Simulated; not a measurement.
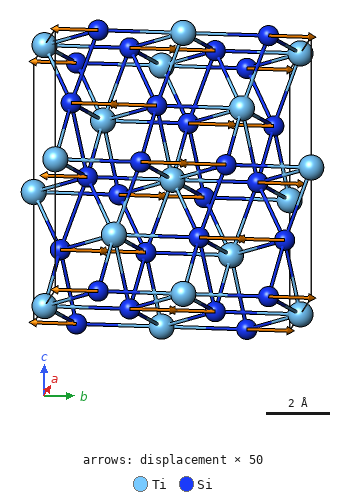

A relaxation of crystalline TiSi2 (set up in Fddd). The starting structure is drawn; orange arrows show the displacements, 50 times their true length.

Style: ball-and-stick. Shown: the conventional cell (4 times the calculation's cell), from a free direction. Lengths and directions refer to the drawn axes.

Case: the database's cell, atoms relaxed.

Computed with DFT PBE, scalar-relativistic, plane waves, PAW. Settings: plane-wave cutoff 420 eV; k-point mesh 10 × 10 × 10; occupations gaussian; smearing width 0.1 eV; no spin polarisation; atoms relaxed in a fixed cell; force threshold 0.01 eV/Å; at most 40 steps.

### Atoms of which element are displaced furthest, and by how much?

Silicon: up to 0.031 Å, against 0.000 Å for titanium.

### Describe the change and its energy.

Over 2 accepted moves (3 points after the start) the energy falls by 2.1 meV per atom. Largest force component: 0.2 eV/Å at the start, 0.0001 eV/Å at the end. 1 step only repeated the SCF at the same geometry. The largest moves, 0.031 Å, are those of Si atoms. Ti stays in place. The lattice vectors keep their values. Near-neighbour distances that change, for instance: Si–Ti 2.743 → 2.774 Å, Si–Si 2.538 → 2.522 Å, Si–Ti 2.754 → 2.739 Å, Si–Ti 2.536 → 2.545 Å. The space group stays Fddd (No. 70).

Timing: a run of the PBE relaxation behind this (6 atoms in its input) took 74 s on one thread of Arm Neoverse V2, with a peak memory of 0.56 GiB. The command was `dft run input.yaml --threads 1 --pin off --max-ram 2560MiB --backend cpu --events-out ev --progress --plain --runs-dir out`. The host was shared, and the program was a development build.
